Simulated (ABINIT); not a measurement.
This input was run:

```
# Datasets: ground state, then fixed potential
ndtset 2

# Pseudopotentials
pp_dirpath "./"
pseudos "In.GGA_PBE-JTH.xml, As.GGA_PBE-JTH.xml"

# Structure
acell 4.2680965312 4.2680965312 4.2680965312 Angstrom
rprim
     0.0000000000     0.7071067812     0.7071067812
     0.7071067812     0.0000000000     0.7071067812
     0.7071067812     0.7071067812     0.0000000000
ntypat 2
znucl 49 33
natom 2
typat 1 2
xcart
     0.0000000000     0.0000000000     0.0000000000
     4.5270000000     4.5270000000     4.5270000000 Angstrom

# Plane-wave basis
ecut 17.0
pawecutdg 34.0

# Exchange and correlation
ixc -110131

# Bands and occupations
occopt 3
tsmear 0.05 eV

# SCF cycle
nstep 100

# Output
iomode 3
prtwf 0
prteig 0
prtebands 0
enunit 1
prtden1 1
prtvha1 1
prtvclmb1 1
prtpot1 1

# Dataset 1
kptopt1 1
ngkpt1 8 8 8
nshiftk1 1
shiftk1 0.0 0.0 0.0
nband1 18
tolvrs1 1.0e-9

# Dataset 2: bands along G-X-W-K-G-L-U-W-L-K
iscf2 -2
getden2 1
nband2 22
nbdbuf2 2
tolwfr2 1.0e-12
kptopt2 -9
ndivsm2 6
prteig2 1
prtvol2 -3
kptbounds2
     0.0000000000     0.0000000000     0.0000000000
     0.5000000000     0.0000000000     0.5000000000
     0.5000000000     0.2500000000     0.7500000000
     0.3750000000     0.3750000000     0.7500000000
     0.0000000000     0.0000000000     0.0000000000
     0.5000000000     0.5000000000     0.5000000000
     0.6250000000     0.2500000000     0.6250000000
     0.5000000000     0.2500000000     0.7500000000
     0.5000000000     0.5000000000     0.5000000000
     0.3750000000     0.3750000000     0.7500000000
```

System: zincblende InAs, space group F-43m (No. 216), 2 atoms in the primitive cell.

Computed with ABINIT: OLYP, JTH PAW PBE v2.0, no spin polarisation, no spin-orbit coupling, 8×8×8 k mesh, 463 eV cutoff, Fermi-Dirac smearing of 0.05 eV.

Predict the main features of the band structure. The path is Γ–X–W–K–Γ–L–U–W–L–K.

The bands leave a gap. The gap along this path is 0.11 eV and direct: both edges lie at Γ. It is not wide against the smearing used. Three bands meet at the valence-band top at Γ: it is triply degenerate (spin aside). The direct gaps are 4.35 eV at K, 2.20 eV at L and 4.24 eV at X.

The PAW data sets were made with another functional. Spin-orbit coupling is left out, which matters for In and As. LDA, GGA and most meta-GGA functionals understate gaps.

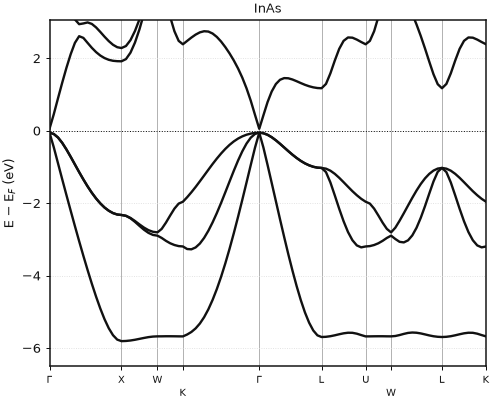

Band structure. Energies are counted from the Fermi level, put mid-gap where there is a gap. The path runs straight from each named point to the next.

Run time: the OLYP band structure behind this (2 atoms in its input) took 72 s (wall time) on one thread of Arm Neoverse V2. Launch command: `abinit run.abi > log 2>&1`. The host was shared with other jobs, which can slow a run.
